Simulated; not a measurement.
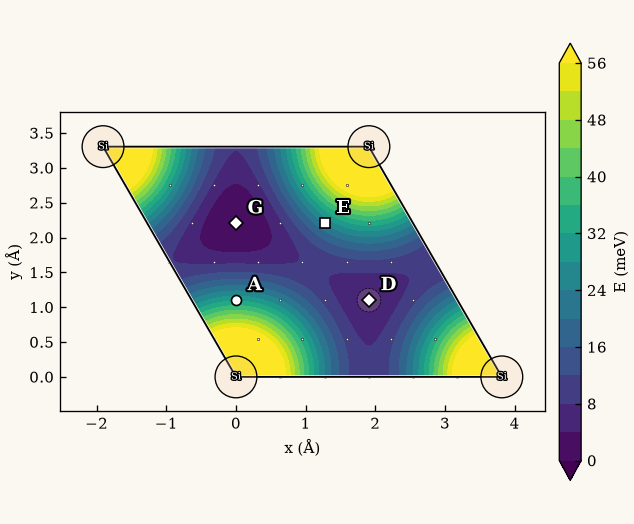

CO on a Si(001) slab cut from the P6_3/mmc phase, its upper half relaxed before the scan (8 atoms of substrate and one adsorbate in a 1 × 1 cell). CO (O end down) is moved over the surface cell at a fixed height above a rigid substrate; the origin of the map has the adsorbate above Si8; the height is held at 3.10 Å. Places are given modulo a cell vector. The map is drawn in real space over the plane of the surface. The scan uses a 6 × 6 grid; 10 points were computed and 26 follow by symmetry. Energies: meV, counted from the lowest grid point. With one adsorbate in each 1 × 1 cell, its nearest image is 3.8 Å away, so neighbouring adsorbates interact. At a fixed height the lowest place need not be the adsorption site. All numbers below come from DFT PBE+D3(BJ), scalar-relativistic, plane waves, PAW. Settings: cutoff 420 eV, k-mesh 9×9×1, gaussian smearing 0.05 eV, no spin polarisation.

The picture shows filled contours, dots at the grid points, labelled circles for the atoms of the top layer and small ones for the second layer, the outline of one cell of the plane, one colour for all values above the top of the scale, lettered points. Between grid points the surface is interpolated.

What kind of point is each of A, D, E, G: minimum, saddle, maximum or slope?

Answer. A: on a slope; D: minimum; E: on a slope; G: minimum. (In these two coordinates alone; a stationary point may lie a little off the grid point.)

Rank the lettered points by energy, lowest first.

Answer. G (0 meV), D (4.9 meV), E (24 meV), A (31 meV).

PAW datasets: the set soft_1.

The run behind this (10 atoms in its input) needed 12 min on one thread of Arm Neoverse N1. Command: `dft run input.yaml --threads 1 --pin off --max-ram 3072MiB --backend cpu --events-out ev --progress --plain --runs-dir out`. The host was shared, and the program was a development build.
